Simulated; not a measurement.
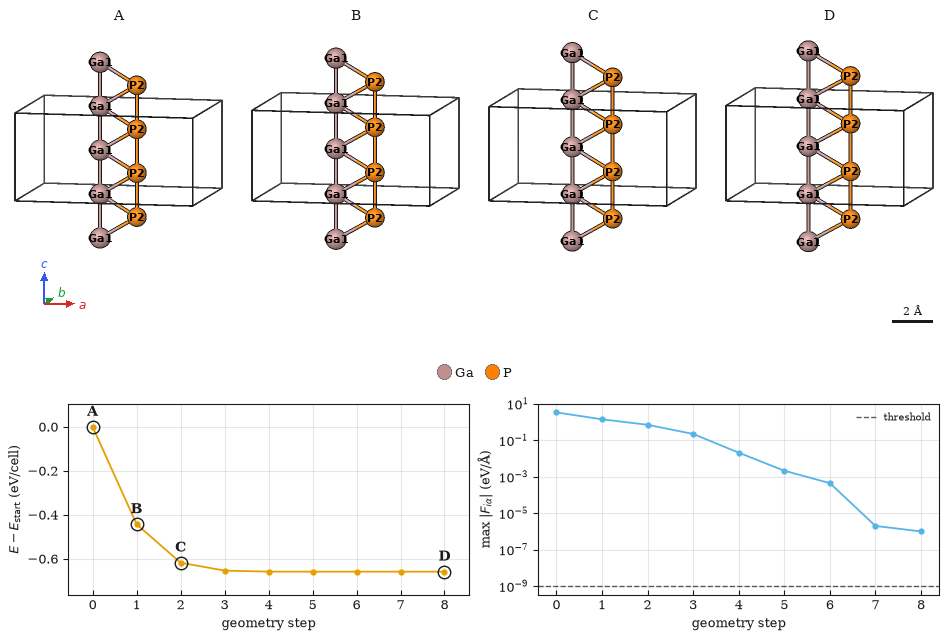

Frames of a relaxation of a wire of composition GaP, marked on the history of the run. Style: ball-and-stick. Shown: the 2 repeat of the cell, with the vacuum cut short, slightly off an axis.

Method: DFT PBEsol, scalar-relativistic, plane waves, PAW; settings changed.

Input file:
```yaml
crystal:
  lattice:
    - [10.9, 0.0, 0.0]
    - [0.0, 9.3, 0.0]
    - [0.0, 0.0, 2.2465917808]
  atoms:
    - { symbol: Ga, position: [0.4125007529, 0.5, 0.0], spin: 0.5 }
    - { symbol: P, position: [0.5874992471, 0.5, 0.5], spin: 0.5 }
basis:
  ecutwfc: 420
kpoints:
  mp_grid: { grid: [1, 1, 28] }
hamiltonian:
  xc: pbesol
scf:
  occupations: { method: gaussian, width: 0.05 }
  max_iter: 75
output:
  forces: true
  eigenvalues: true
  stress: true
magnetization:
  spin_polarized: true
relax:
  adjacent_minimum: "off"
  f_tol: 1.0e-09
  max_steps: 30
  cell: { fix: [a, b, alpha, beta, gamma], stress_tol: 0.03 }
```

Run as
```bash
dft run input.yaml --threads 2 --pin off --max-ram 5120MiB --backend cpu --events-out ev --progress --plain --runs-dir out
```

> Describe the path.

The relaxation stopped without meeting its thresholds, so the last structure isn't shown to be converged. The input was poor on purpose: a force tolerance that can't be met. After 8 geometry steps the energy has fallen by 0.658 eV per cell of the calculation. The largest force component goes from 3.4 to under 0.0001 eV/Å. The largest moves relative to the structure's centre, 0.14 Å, are those of Ga1 and P2. Largest moves by element: Ga 0.14 Å, P 0.14 Å. Along the periodic axis the drawn cell goes c 4.493 → 4.877 Å (+8.5 %). Among the contacts that change: Ga1–P2 2.214 → 2.501 Å, P2–P2 2.247 → 2.438 Å, Ga1–Ga1 2.247 → 2.438 Å. Among the angles between lasting bonds that change: P2–Ga1–P2 61.0° → 58.4°, Ga1–P2–Ga1 61.0° → 58.4°. The program noted that the starting moments weren't kept. From step 0 to 1: Ga and P atoms move most (0.06 Å), energy −0.443 eV per cell of the calculation. From step 1 to 2: Ga and P atoms move most (0.04 Å), energy −0.175 eV per cell of the calculation. From step 2 to 8: Ga and P atoms move most (0.05 Å), energy −40.7 meV per cell of the calculation.

```
step  E − E(0), meV/atom  largest force component, eV/Å
   0                0.00                         3.3576
   1             -221.48                         1.4020
   2             -308.80                         0.7024
   3             -326.72                         0.2208
   4             -329.12                         0.0208
   5             -329.15                         0.0021
   6             -329.15                         0.0004
   7             -329.15                         0.0000
   8             -329.15                         0.0000
```

Time and hardware: the run behind this (2 atoms in its input) lasted 48 s of wall time on 2 threads of AMD EPYC 9R45 (Zen 5), with a peak memory of 0.54 GiB. The host was shared, and the program was a development build.
